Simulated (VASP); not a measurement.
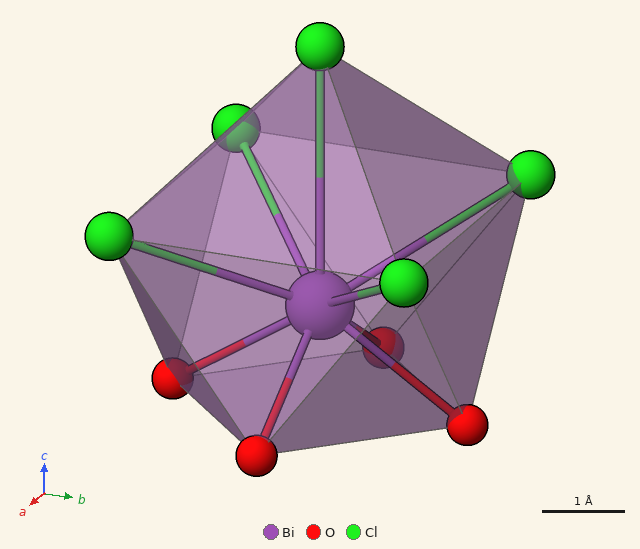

The BiO4Cl5 unit about Bi in BiClO. Source: the end point of a relaxation with VASP 6.6.1, VASP Kohn-Sham DFT of a periodic cell, RPBE with D4, VASP PAW PBE potentials, recommended.

BiClO, space group P4/nmm:1 (No. 129), a = 3.917 Å, b = 3.917 Å, c = 7.233 Å, α = 90.00°, β = 90.00°, γ = 90.00°

```
site  Wyckoff       x       y       z
  Bi       2c  0.5000  0.0000  0.6752
  Cl       2c  0.0000  0.5000  0.8558
   O       2b  0.0000  0.0000  0.5000
```

> Compute the usual distortion measures of this polyhedron.

It is closest to the capped square antiprism.

```csv
measure,value
mean bond length,2.775 Å
bond-length distortion index (Baur),0.142
effective coordination number (Hoppe),4.22
shape measure against the capped square antiprism,0.89
shape measure against the tricapped trigonal prism,1.73
centre off the ligands' centroid by,0.39 Å
polyhedral volume,43.57 Å³
```

Timing: the RPBE+D4 cell relaxation behind this (6 atoms in its input) took 11 min of wall time on one MPI rank of AMD EPYC 9R14 (Zen 4). Command: `mpirun -np 1 vasp_std > vasp.out`. The host was shared with other jobs.
